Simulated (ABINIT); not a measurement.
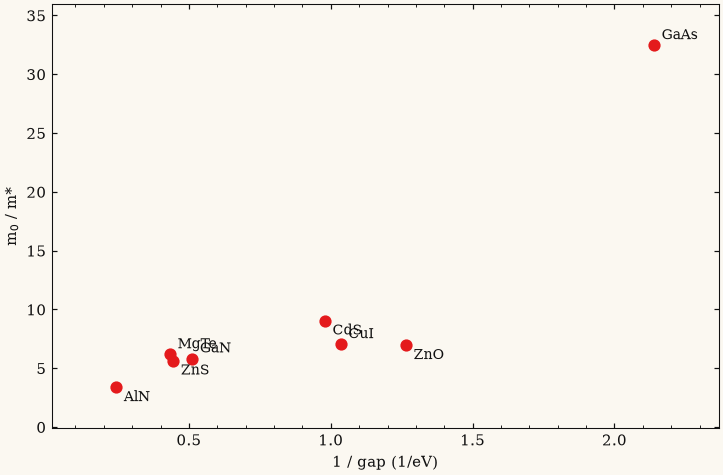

Inverse electron mass at the conduction-band bottom at Γ (harmonic mean of the principal masses, from density-functional perturbation theory in ABINIT) against the inverse direct gap on the same cell, functional and potentials, for wurtzite compounds. No spin polarisation, no spin-orbit coupling; potentials: PseudoDojo NC SR LDA v0.4.1 standard, PseudoDojo NC SR PBE v0.4.1 standard, PseudoDojo NC SR PBE v0.5 stringent and PseudoDojo NC SR PBEsol v0.4.1 standard.

**How does the electron mass follow the gap?**

The two-band k·p rule m0/m* = 1 + Ep/Eg turns each pair into an energy Ep: GaAs 14.7, ZnO 4.7, CuI 5.8, CdS 8.2, GaN 9.4, ZnS 10.4, MgTe 12.0 and AlN 9.8 eV, with a median of 9.6 eV. Ep varies from compound to compound, so the gap fixes the mass only roughly.

```csv
compound,functional,a (Å),gap at Γ (eV),m*/m0
GaAs,PBE,3.994,0.467,0.031
ZnO,LDA,3.249,0.790,0.144
CuI,PBEsol,4.310,0.966,0.142
CdS,LDA,4.077,1.021,0.111
GaN,PBE,3.189,1.954,0.172
ZnS,PBE,3.811,2.249,0.177
MgTe,LDA,4.520,2.309,0.162
AlN,PBEsol,3.113,4.104,0.296
```

This Ep is only what the two-band rule gives at this level of theory; tabulated Kane energies are larger. An understated gap makes such a mass too light. Spin-orbit coupling is left out, which matters for I, Te and As. ZnO and GaN: the cell was built from a pattern and not relaxed, so its bond lengths can be off. The usual form of GaAs is zincblende. The usual form of CuI is zincblende. The usual form of ZnS is zincblende, though both occur.

Cost: 16 timed runs behind this (inputs of 4 atoms) needed 20 s to 13 min of wall time each (median 2.9 min), on one thread of various AMD EPYC, Arm Neoverse and Intel Xeon processors. Among them: LDA single point (3 runs), 53 s to 3.1 min each; PBE single point (3 runs), 2 to 2.8 min each; PBEsol single point (2 runs), 39 s to 5.9 min each. Launch command: `abinit run.abi > log 2>&1`. Each time covers all that its run computed. The hosts were shared with other jobs, which can slow a run.
